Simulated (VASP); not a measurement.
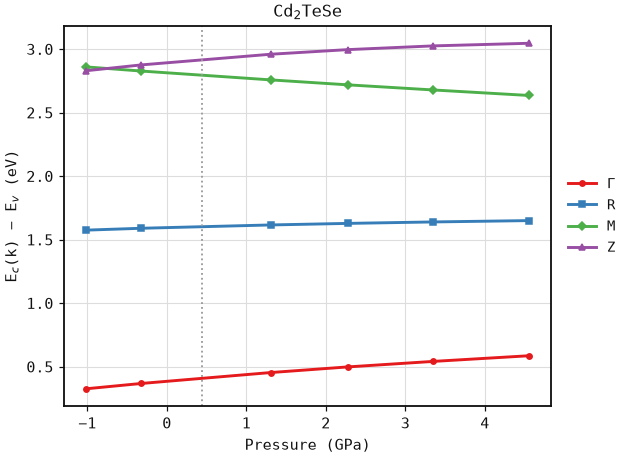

Lowest conduction level at each named k point, counted from the valence-band top at Γ. One run is left out (dotted line).

System: Cd₂TeSe, space group P-4m2 (No. 115), 4 atoms in the cell. The cell is scaled at fixed shape and fractional positions. At 32.03 Å³/atom, a = 4.500 Å, c = 6.326 Å (tetragonal axes). Level of theory: PBE, VASP PAW PBE potentials, release 64 (Te, Cd, Se), no spin polarisation, no spin-orbit coupling, 6×6×4 k mesh, 520 eV cutoff, Fermi-Dirac smearing of 0.05 eV; code VASP.

```
pressure  Γ (eV)  R (eV)  M (eV)  Z (eV)  volume (Å³/atom)
−1.0 GPa    0.33    1.57    2.86    2.83             33.95
−0.3 GPa    0.37    1.59    2.83    2.87             33.31
 1.3 GPa    0.45    1.61    2.76    2.96             32.03
 2.3 GPa    0.50    1.63    2.72    3.00             31.38
 3.4 GPa    0.54    1.64    2.68    3.02             30.74
 4.6 GPa    0.59    1.65    2.63    3.05             30.10
```

Estimate the values at 0.4 GPa.

Fits through the other points give 0.40 eV at Γ (a straight line), 1.60 eV at R (a straight line), 2.80 eV at M (a straight line) and 2.92 eV at Z (a parabola). The run itself gives 0.41, 1.60, 2.79 and 2.92 eV, within 0.01 eV of the estimates.

Which of these conduction levels is lowest, and does that change?

The lowest is the one at Γ, over the whole range, so among these points the gap stays direct.

LDA, GGA and most meta-GGA functionals understate gaps. The cell comes from a database of computed structures, and whether it is the stable form of this composition wasn't checked. Spin-orbit coupling is left out, which matters for Te and Se.

Wall-clock times with 4 atoms in the input: PBE equation of state (6 runs), 67 to 78 s each; PBE single point, 71 s. They ran on one MPI rank of Intel Xeon Platinum 8259CL (Skylake/Cascade Lake). Launch command: `mpirun -np 1 vasp_std > vasp.out`. The times give a sense of scale, and aren't a controlled comparison. The hosts were shared, so the times are rough.
